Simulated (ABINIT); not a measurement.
# Run report: SnO$_{2}$, optical-spectrum calculation (part 1 of 2)

SnO$_{2}$ (R-3m, 3 atoms in the cell), computed with Kohn-Sham DFT of a periodic cell, LDA, PseudoDojo NC SR LDA v0.4.1 standard, no spin polarisation (ABINIT 10.8.3).

The structure derives from a Materials Project entry.

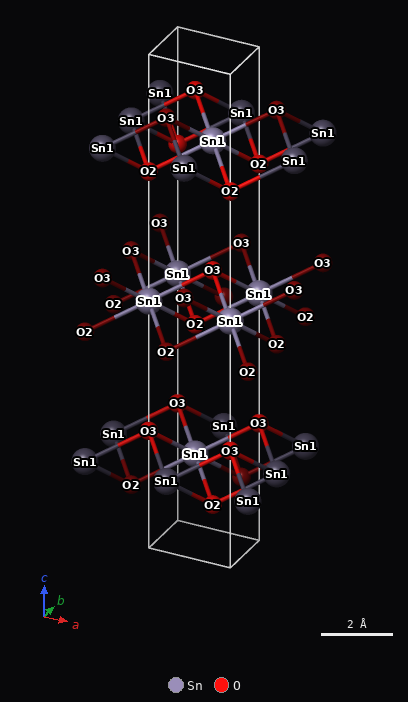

**Figure 1.** The structure as given in the input (ball-and-stick view of the cell 3 times as large as that of the calculation, set on its symmetry axes, seen slightly off an axis; neighbours outside the cell are drawn fainter; atoms are numbered from 1 in the order of the input). An atom can appear more than once, as a periodic image. Near neighbours in the periodic cell (some may lie outside the picture): Sn has 6 O at 2.13 Å; O has 3 Sn at 2.13 Å.

**Key numbers**

- outcome: converged
- space group (tolerance 0.01 Å): R-3m (166)
- electrons treated: 26
- free energy: −3036.6603 eV
- Fermi energy: 1.756 eV
- pressure: −10.07 GPa
- largest force (length of the vector): 0.661 eV/Å
- hardware: 1 thread of Arm Neoverse V2, 24 GiB of memory available, shared host

Points of doubt noted for this run: cutoff too low for stress. The cell is under a tension of 10.1 GPa at this level, so it is not at its equilibrium volume.

**Input file**
```
# Datasets
ndtset 3

# Pseudopotentials
pp_dirpath "./"
pseudos "Sn.upf, O.upf"

# Structure
acell 3*1.0
rprim
     3.0558630302     1.7643033431     9.0718052197
    -3.0558630302     1.7643033431     9.0718052197
     0.0000000000    -3.5286066862     9.0718052197
ntypat 2
znucl 50 8
natom 3
typat 1 2 2
xred
            1/2            1/2            1/2
   0.7628300000   0.7628300000   0.7628300000
   0.2371700000   0.2371700000   0.2371700000

# Plane-wave basis
ecut 35.0

# k points
ngkpt 12 12 12
nshiftk 1
shiftk 0.0 0.0 0.0
istwfk *1

# Exchange and correlation
ixc 7

# Bands and occupations
occopt 1

# SCF cycle
nstep 80
diemac 6.0

# Output
iomode 3
prteig 0
prtebands 0

# Dataset 1: ground state
nband1 13
tolvrs1 1.0e-12
prtden1 1
prtwf1 0
kptopt1 1

# Dataset 2: empty bands at fixed density
iscf2 -2
getden2 1
nband2 25
nbdbuf2 4
tolwfr2 1.0e-12
nstep2 120
prtden2 0
kptopt2 1

# Dataset 3: wave functions and velocity matrix elements in the full zone
optdriver3 8
wfk_task3 "wfk_optics_fullbz"
getwfk3 2
nband3 21
kptopt3 1
prtevk3 1
inclvkb3 2
```

**File optic.abi**
```
&FILES
 ddkfile_1 = 'runo_DS3_1_EVK.nc',
 ddkfile_2 = 'runo_DS3_2_EVK.nc',
 ddkfile_3 = 'runo_DS3_3_EVK.nc',
 wfkfile = 'runo_DS3_WFK.nc'
/
&PARAMETERS
 broadening = 0.001837,
 domega = 0.002,
 maxomega = 0.8,
 scissor = 0.018375,
 tolerance = 0.002
/
&COMPUTATIONS
 num_lin_comp = 2,
 lin_comp = 11,33,
 num_nonlin_comp = 0
/
```

Launched with:
```bash
abinit run.abi > log 2>&1
optic optic.abi > optic.log 2>&1
```

**Output**
```
.Version 10.8.3 of ABINIT
 DATASET    1 : space group R-3 m (#166); Bravais hR (rhombohedral)
================================================================================
 Values of the parameters that define the memory need for DATASET  1.
     intxc =       0    ionmov =       0      iscf =       7    lmnmax =       6
     lnmax =       6     mgfft =      54  mpssoang =       3    mqgrid =    3001
     natom =       3  nloc_mem =       1    nspden =       1   nspinor =       1
    nsppol =       1      nsym =      12    n1xccc =    2501    ntypat =       2
    occopt =       1   xclevel =       1
       mpw =        2922          nfft =      157464          nkpt =         189
================================================================================
================================================================================

 DATASET    2 : space group R-3 m (#166); Bravais hR (rhombohedral)
================================================================================
 Values of the parameters that define the memory need for DATASET  2.
     intxc =       0    ionmov =       0      iscf =      -2    lmnmax =       6
     lnmax =       6     mgfft =      54  mpssoang =       3    mqgrid =    3001
     natom =       3  nloc_mem =       1    nspden =       1   nspinor =       1
    nsppol =       1      nsym =      12    n1xccc =    2501    ntypat =       2
    occopt =       1   xclevel =       1
       mpw =        2922          nfft =      157464          nkpt =         189
================================================================================
================================================================================

 DATASET    3 : space group R-3 m (#166); Bravais hR (rhombohedral)
================================================================================
 Values of the parameters that define the memory need for DATASET  3.
     intxc =       0    ionmov =       0      iscf =       7    lmnmax =       6
     lnmax =       6     mgfft =      54  mpssoang =       3    mqgrid =    3001
     natom =       3  nloc_mem =       1    nspden =       1   nspinor =       1
    nsppol =       1      nsym =      12    n1xccc =    2501    ntypat =       2
    occopt =       1   xclevel =       1
       mpw =        2922          nfft =      157464          nkpt =         189
================================================================================
================================================================================

--------------------------------------------------------------------------------
------------- Echo of variables that govern the present computation ------------
--------------------------------------------------------------------------------
 -outvars: echo values of preprocessed input variables --------
            acell      1.0000000000E+00  1.0000000000E+00  1.0000000000E+00 Bohr
              amu      1.18710000E+02  1.59994000E+01
           diemac      6.00000000E+00
             ecut      3.50000000E+01 Hartree
           getden1          0
           getden2          1
           getden3          0
           getwfk1          0
           getwfk2          0
           getwfk3          2
             iscf1          7
             iscf2         -2
             iscf3          7
                       outvar_i_n : Printing only first  50 k-points.
              ixc           7
           jdtset        1    2    3
                       outvar_i_n : Printing only first  50 k-points.
         kptrlatt       12    0    0      0   12    0      0    0   12
          kptrlen      7.33407127E+01
            natom           3
            nband1         13
            nband2         25
            nband3         21
           nbdbuf1          0
           nbdbuf2          4
           nbdbuf3          0
           ndtset           3
            ngfft          54      54      54
             nkpt         189
            nstep1         80
            nstep2        120
            nstep3         80
             nsym          12
           ntypat           2
        optdriver1          0
        optdriver2          0
        optdriver3          8
           prtden1          1
           prtden2          0
           prtden3          1
        prtebands           0
           prteig           0
           prtevk1          0
           prtevk2          0
           prtevk3          1
            prtwf1          0
            prtwf2          1
            prtwf3          1
            rprim      3.0558630302E+00  1.7643033431E+00  9.0718052197E+00
                      -3.0558630302E+00  1.7643033431E+00  9.0718052197E+00
                       0.0000000000E+00 -3.5286066862E+00  9.0718052197E+00
          spgroup         166
           tolvrs1     1.00000000E-12
           tolvrs2     0.00000000E+00
           tolvrs3     0.00000000E+00
           tolwfr1     0.00000000E+00
           tolwfr2     1.00000000E-12
           tolwfr3     0.00000000E+00
            typat      1  2  2
         wfk_task1          0
         wfk_task2          0
         wfk_task3          7
                       outvars : Printing only first  50 k-points.
           xangst     -5.5468492916E-17  2.7694579837E-17  7.2008888711E+00
                      -2.5215597614E-16  5.2057736625E-17  1.0986108115E+01
                       4.8170312710E-17  1.3616380660E-17  3.4156696271E+00
            xcart     -1.0482026023E-16  5.2335171064E-17  1.3607707830E+01
                      -4.7650573592E-16  9.8374864956E-17  2.0760735527E+01
                       9.1028698422E-17  2.5731230273E-17  6.4546801319E+00
             xred      5.0000000000E-01  5.0000000000E-01  5.0000000000E-01
                       7.6283000000E-01  7.6283000000E-01  7.6283000000E-01
                       2.3717000000E-01  2.3717000000E-01  2.3717000000E-01
            znucl       50.00000    8.00000

================================================================================

 chkinp: Checking input parameters for consistency, jdtset=   1.

 chkinp: Checking input parameters for consistency, jdtset=   2.

 chkinp: Checking input parameters for consistency, jdtset=   3.

================================================================================
== DATASET  1 ==================================================================

--- !DatasetInfo
iteration_state: {dtset: 1, }
dimensions: {natom: 3, nkpt: 189, mband: 13, nsppol: 1, nspinor: 1, nspden: 1, mpw: 2922, }
cutoff_energies: {ecut:  35.0, pawecutdg:  -1.0, }
electrons: {nelect:   2.60000000E+01, charge:   0.00000000E+00, occopt:   1.00000000E+00, tsmear:   1.00000000E-02, }
meta: {optdriver: 0, ionmov: 0, optcell: 0, iscf: 7, paral_kgb: 0, }
...

 Exchange-correlation functional for the present dataset will be:
  LDA: Perdew-Wang 92 LSD fit to Ceperley-Alder data - ixc=7
  J.P.Perdew and Y.Wang, PRB 45, 13244 (1992)

 Real(R)+Recip(G) space primitive vectors, cartesian coordinates (Bohr,Bohr^-1):
 R(1)=  3.0558630  1.7643033  9.0718052  G(1)=  0.1636199  0.0944660  0.0367439
 R(2)= -3.0558630  1.7643033  9.0718052  G(2)= -0.1636199  0.0944660  0.0367439
 R(3)=  0.0000000 -3.5286067  9.0718052  G(3)=  0.0000000 -0.1889320  0.0367439
 Unit cell volume ucvol=  2.9346216E+02 bohr^3
 Angles (23,13,12)=  3.65937182E+01  3.65937182E+01  3.65937182E+01 degrees

 getcut: wavevector=  0.0000  0.0000  0.0000  ngfft=  54  54  54
         ecut(hartree)=     35.000   => boxcut(ratio)=   2.08367

--- Pseudopotential description ------------------------------------------------
- pspini: atom type   1  psp file is ./Sn.upf
  50.00000  14.00000  180309                  znucl, zion, pspdat
12 -1012 2 -1 1608                            pspcod,pspxc,lmax,lloc,mmax
     nproj     2     2     2

- pspini: atom type   2  psp file is ./O.upf
   8.00000   6.00000  201201                  znucl, zion, pspdat
12 -1012 2 -1 926                             pspcod,pspxc,lmax,lloc,mmax
     nproj     2     2     1

   1.17083060E+03                                ecore*ucvol(ha*bohr**3)
--------------------------------------------------------------------------------

================================================================================

--- !BeginCycle
iteration_state: {dtset: 1, }
solver: {iscf: 7, nstep: 80, nline: 4, wfoptalg: 0, }
tolerances: {tolvrs: 1.00E-12, }
...

     iter   Etot(hartree)      deltaE(h)  residm     vres2
 ETOT  1  -110.81818581135    -1.108E+02 3.760E-01 6.667E+02
 ETOT  2  -111.56511385117    -7.469E-01 2.862E-01 1.324E+02
 ETOT  3  -111.58560719038    -2.049E-02 1.097E-01 7.764E+01
 ETOT  4  -111.59176417697    -6.157E-03 6.259E-03 3.173E+01
 ETOT  5  -111.59517470574    -3.411E-03 2.354E-03 2.932E-02
 ETOT  6  -111.59520504868    -3.034E-05 2.242E-04 3.831E-03
 ETOT  7  -111.59520827385    -3.225E-06 5.096E-05 6.485E-04
 ETOT  8  -111.59520872562    -4.518E-07 6.313E-06 5.735E-04
 ETOT  9  -111.59520887545    -1.498E-07 2.084E-06 1.426E-05
 ETOT 10  -111.59520889442    -1.897E-08 5.593E-07 4.960E-08
 ETOT 11  -111.59520889804    -3.617E-09 1.916E-07 1.513E-07
 ETOT 12  -111.59520889887    -8.326E-10 5.146E-08 4.056E-09
 ETOT 13  -111.59520889906    -1.861E-10 1.797E-08 1.778E-08
 ETOT 14  -111.59520889911    -5.274E-11 4.864E-09 8.980E-10
 ETOT 15  -111.59520889912    -1.576E-11 1.716E-09 1.046E-09
 ETOT 16  -111.59520889912     3.268E-12 4.671E-10 1.182E-10
 ETOT 17  -111.59520889913    -6.082E-12 1.655E-10 3.010E-11
 ETOT 18  -111.59520889913     1.577E-12 4.528E-11 2.959E-12
 ETOT 19  -111.59520889913    -8.242E-13 1.609E-11 7.296E-16

 At SCF step   19       vres2   =  7.30E-16 < tolvrs=  1.00E-12 =>converged.

 Cartesian components of stress tensor (hartree/bohr^3)
  sigma(1 1)=  3.66118132E-04  sigma(3 2)=  0.00000000E+00
  sigma(2 2)=  3.66118132E-04  sigma(3 1)=  0.00000000E+00
  sigma(3 3)=  2.94494672E-04  sigma(2 1)=  0.00000000E+00
```
